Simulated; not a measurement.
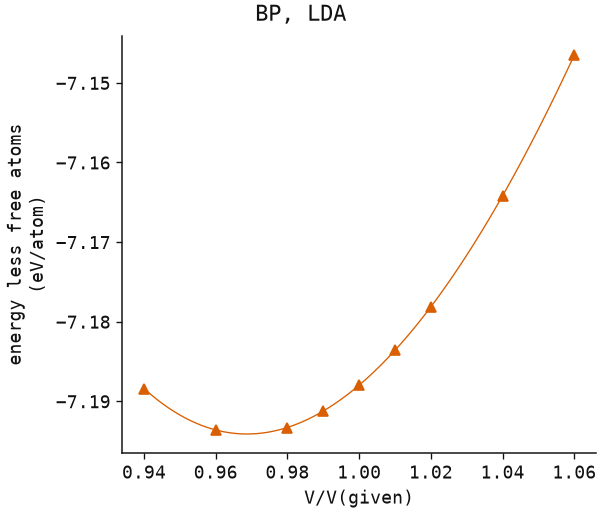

The plot gives the computed energy less free atoms against V/V(given) for BP, space group F-43m (No. 216).

The given structure:
```xyz
2
Lattice="0.0000 2.2690 2.2690 2.2690 0.0000 2.2690 2.2690 2.2690 0.0000" Properties=species:S:1:pos:R:3 pbc="T T T"
B     0.0000    0.0000    0.0000
P     3.4035    3.4035    3.4035
```

Computed with an electronic-structure code: periodic Kohn-Sham DFT of a crystal at fixed atoms, scaled to the stated factor times the given cell, energy less spherical unpolarised free atoms. Level: LDA.

```json
{"setting": "method", "value": "all-electron LAPW"}
{"setting": "relativity", "value": "scalar"}
{"setting": "k mesh", "value": "15×15×15"}
{"setting": "occupations", "value": "Fermi–Dirac"}
{"setting": "smearing width", "value": "0.05 eV"}
{"setting": "basis error target", "value": "1 (meV/atom)"}
{"setting": "nucleus", "value": "Gaussian"}
```

V(given) is 11.68 Å³/atom.

**How stiff is the solid, and where is its volume at rest?**

A third-order Birch–Murnaghan fit gives V0 = 11.32 Å³/atom, B0 = 175 GPa and B′ = 3.8.

The computed values:

| V/V(given) | energy less free atoms (eV/atom) |
| --- | --- |
| 0.94 | −7.1884 |
| 0.96 | −7.1936 |
| 0.98 | −7.1933 |
| 0.99 | −7.1912 |
| 1.00 | −7.1880 |
| 1.01 | −7.1836 |
| 1.02 | −7.1781 |
| 1.04 | −7.1642 |
| 1.06 | −7.1465 |

Time and hardware: 9 timed runs behind this (inputs of 2 atoms) needed 16 to 19 s of wall time each (median 17 s), on one thread of Arm Neoverse V1. Launch command: `dft run input.yaml --threads 1 --pin off --max-ram 3072MiB --backend cpu --events-out ev --progress --plain --runs-dir out`. The hosts were shared with other jobs. The program was a development build.
